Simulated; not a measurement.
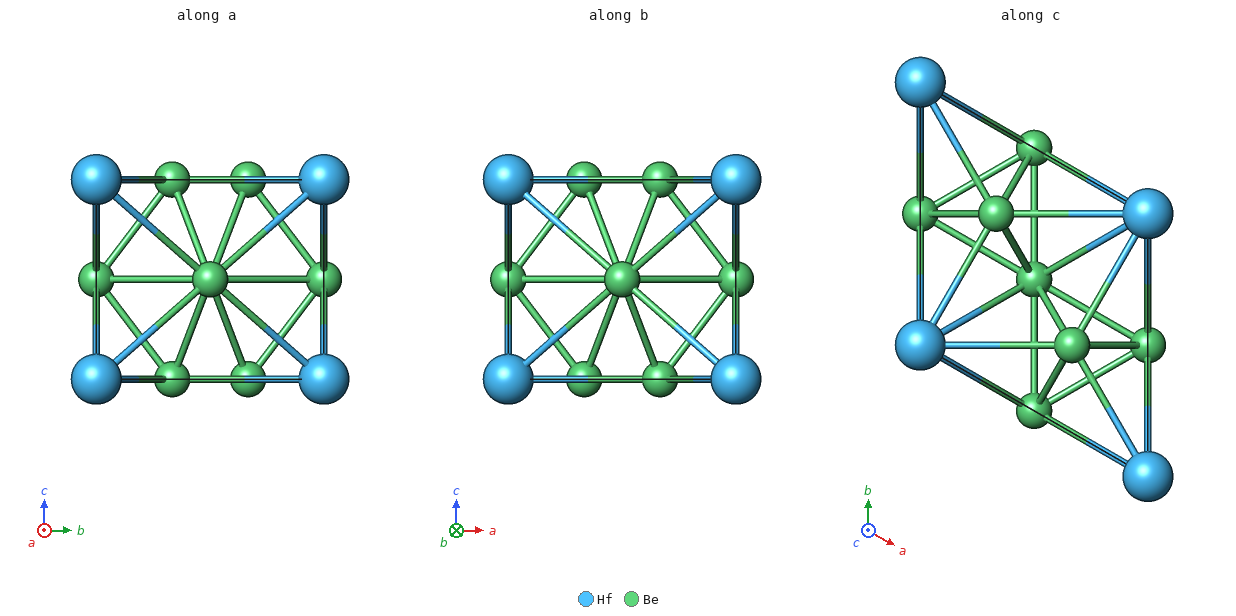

View along the a axis, along the b axis and along the c axis, drawn as a ball-and-stick model. The conventional unit cell is drawn as a box.

The composition is HfBe₅.

**Name the structure type.**

CaCu₅ type.

**What is the topology of the bonding, in broad terms?**

The bonds build a three-dimensional framework.

It goes back to a structure listed in the Materials Project. Earlier steps of the study may have refined or changed the cell and positions. An electronic-structure calculation with the program was run on it.

The PBE single point behind this (6 atoms in its input) took 14 s of wall time on one thread (processor not recorded). The program was a development build.
